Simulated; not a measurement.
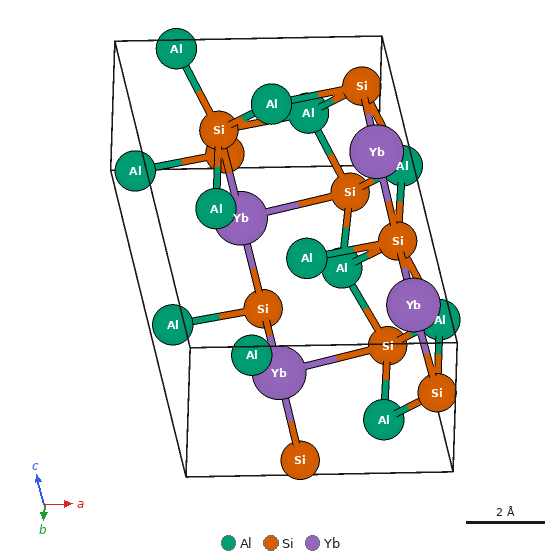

Ball-and-stick model, viewed from a general direction. Atoms at the boundary of the supercell (the box) are drawn once for each face, edge or corner they touch. The host is YbAl2Si2, in a cell of 20 sites, and the cell is neutral.

### What imperfection does the supercell contain?

A silicon vacancy. Around the empty site lie four Al at about 2.4 to 2.5 Å.

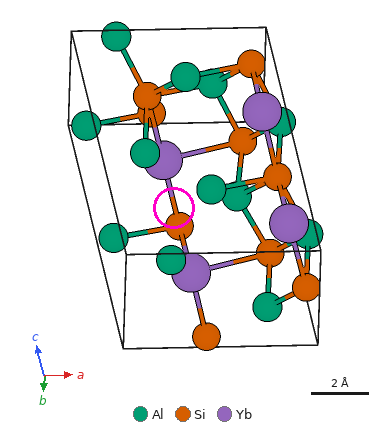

The same cell with a ring at the defect's site.

The atoms were relaxed in the host's cell with the program, DFT PBEsol, scalar-relativistic, plane waves, PAW.

Timing: the PBEsol relaxation behind this (19 atoms in its input) took 1.8 min on 8 threads of Arm Neoverse V2, with a peak memory of 2.1 GiB. The machine was shared with other jobs. The program was a development build.
